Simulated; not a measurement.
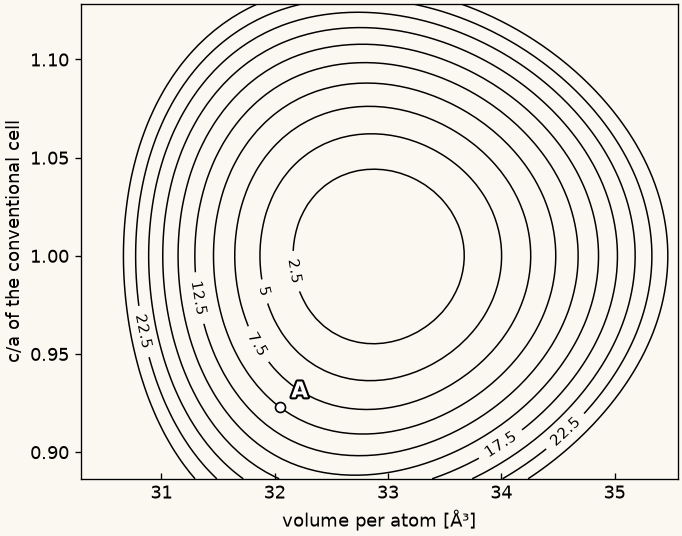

CdTe (F-43m, No. 216; 2 atoms in the cell). The energy is mapped over volume and the cell's shape. Coordinates scanned: (1) volume per atom; (2) c/a of the conventional cell. Nothing is relaxed (symmetry fixes all fractional coordinates). The grid has 7 × 7 points. Points are written as (first, second). Energies: meV/atom, counted from the lowest grid point. All numbers below come from an electronic-structure code, DFT LDA, scalar-relativistic, plane waves, PAW. Settings: cutoff 420 eV, k-mesh 8×8×8, gaussian smearing 0.05 eV, no spin polarisation.

The picture shows contour lines labelled in meV/atom (none above 25), the point A. Between grid points the surface is interpolated.

### Is A at rest? If not, where is it pushed?

A, at (32.04 Å³, 0.923), is not a stationary point. The computed force is 7.3 meV/atom for each Å³ towards larger values of volume per atom and 168 meV/atom for each unit towards larger values of c/a of the conventional cell.

The run behind this (2 atoms in its input) took 11 min of wall time on one thread of Arm Neoverse N1. Command: `dft run input.yaml --threads 1 --pin off --max-ram 2048MiB --backend cpu --events-out ev --progress --plain --runs-dir out`. The host was shared, and the program was a development build.
